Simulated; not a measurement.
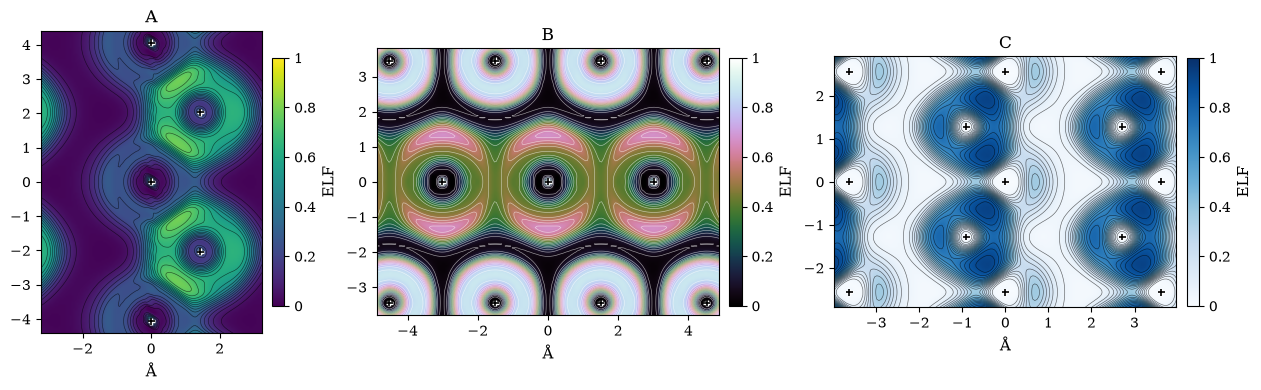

The ELF of 3 systems, each on a plane through atoms (crosses mark nuclei in the plane).

Level of theory: DFT PBE, scalar-relativistic, plane waves, PAW.

System 1: RbGe, the (110) plane of the standardised cell. Space group C2/m; started from the tenorite_15 prototype, which need not be the ambient phase; computed without spin polarisation.

```
Rb Ge
1.0
     3.45031   -3.45046    0.01579
     3.45031    3.45046    0.01579
    -0.02269    0.00000    3.01488
Rb Ge
1 1
Direct
  0.50000 0.50000 0.00000
  0.00000 0.00000 0.50000
```

System 2: BN, the (101) plane of the conventional cell. Space group F-43m; a cell that goes back to a database of computed crystals (as listed there, or changed since), not necessarily the ambient phase.

```
B N
1.0
     3.62466    0.00000    0.00000
     0.00000    0.00000   -3.62466
     0.00000    3.62466    0.00000
B N
4 4
Direct
  0.50000 0.50000 0.00000
  0.00000 0.50000 0.50000
  0.00000 0.00000 0.00000
  0.50000 0.00000 0.50000
  0.75000 0.75000 0.25000
  0.25000 0.75000 0.75000
  0.25000 0.25000 0.25000
  0.75000 0.25000 0.75000
```

System 3: GaAs, the (011) plane of the conventional cell. Space group F-43m; a cell that goes back to a database of computed crystals (as listed there, or changed since), not necessarily the ambient phase.

```
CELL_PARAMETERS angstrom
5.74592 0.00000 0.00000
0.00000 0.00000 -5.74592
0.00000 5.74592 0.00000
ATOMIC_POSITIONS crystal
Ga 0.50000 0.50000 0.00000
Ga 0.00000 0.50000 0.50000
Ga 0.00000 0.00000 0.00000
Ga 0.50000 0.00000 0.50000
As 0.25000 0.75000 0.25000
As 0.75000 0.75000 0.75000
As 0.75000 0.25000 0.25000
As 0.25000 0.25000 0.75000
```

Which map belongs to which system?

Panel A is system 3, GaAs: the plane holds Ga and As. Ga–As (2.49 Å): the ELF peaks at about 0.80 between the atoms (localised, covalent bonding). Panel B is system 1, RbGe: the plane holds Rb and Ge. Rb–Ge (3.77 Å): the ELF peaks at about 0.65 in the valence shell of Ge, 1.3 Å from its nucleus, and drops to about 0.05 between the two atoms. Panel C is system 2, BN: the plane holds B and N. B–N (1.57 Å): the ELF peaks at about 0.95 between the atoms; a shared but strongly polarised pair.

Timing: 3 timed runs behind this (PBE cell relaxation; inputs of 2 atoms) took 1.9 s to 3.9 min of wall time each, on 1 to 2 threads of Arm Neoverse V1 or Intel Xeon Platinum 8375C (Ice Lake). Launch command of the longest: `dft run input.yaml --threads 1 --pin off --max-ram 2560MiB --backend cpu --events-out ev --progress --plain --runs-dir out`. The hosts were shared, so the times are rough. The program was a development build.
